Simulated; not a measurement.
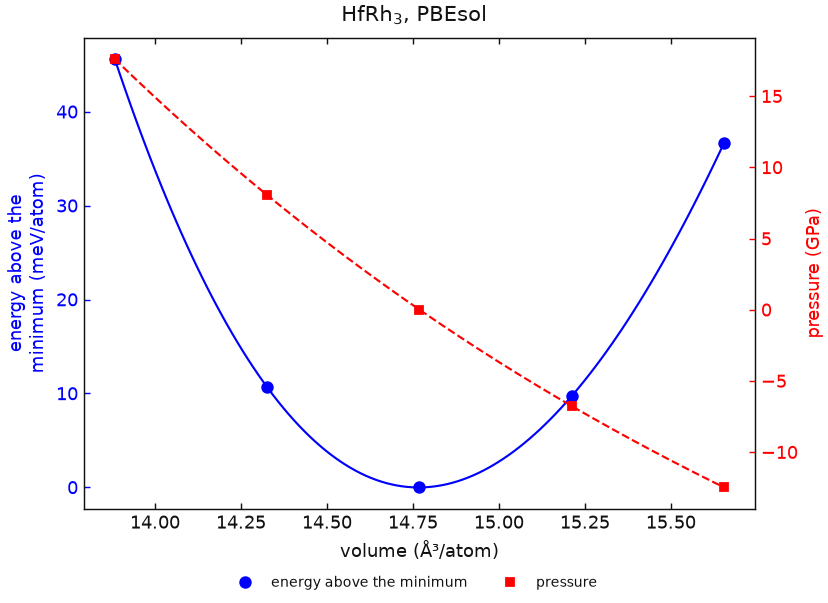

Calculation: third-order Birch-Murnaghan fit to density functional energies at scaled volumes of the given relaxed cell, shape and atoms relaxed at each volume (as far as symmetry leaves them free); energies count from the fitted minimum; plane waves with PAW datasets, Γ-centred k mesh. Level: PBEsol, no spin polarisation.

- wave cutoff: 420 eV
- k mesh: 12×12×12
- occupations: Gaussian
- smearing width: 0.1 eV

Cell as given: a = 3.895 Å, b = 3.895 Å, c = 3.895 Å, α = 90.00°, β = 90.00°, γ = 90.00°; 4 atoms.

Energy above the minimum and pressure against volume for HfRh₃, space group Pm-3m (No. 221).

A third-order Birch–Murnaghan fit gives V0 = 14.77 Å³/atom, B0 = 246 GPa and B′ = 4.7. The energy above the minimum is 45.6 meV/atom at volume 13.883 Å³/atom and 36.7 meV/atom at 15.655 Å³/atom; the lowest computed point is at volume 14.769 Å³/atom (0.0 meV/atom). The pressure falls from 17.60 GPa at volume 13.883 Å³/atom to −12.48 GPa at 15.655 Å³/atom, and changes sign near 14.77 Å³/atom. The solid is metallic at every point.

Wall times with 4 atoms in the input, where recorded: PBEsol single point (4 runs), 9.2 to 11 s each; PBEsol cell relaxation, 58 s. They ran on one thread of Arm Neoverse V2. Each time covers all that its run computed. The hosts were shared, and the program was a development build.
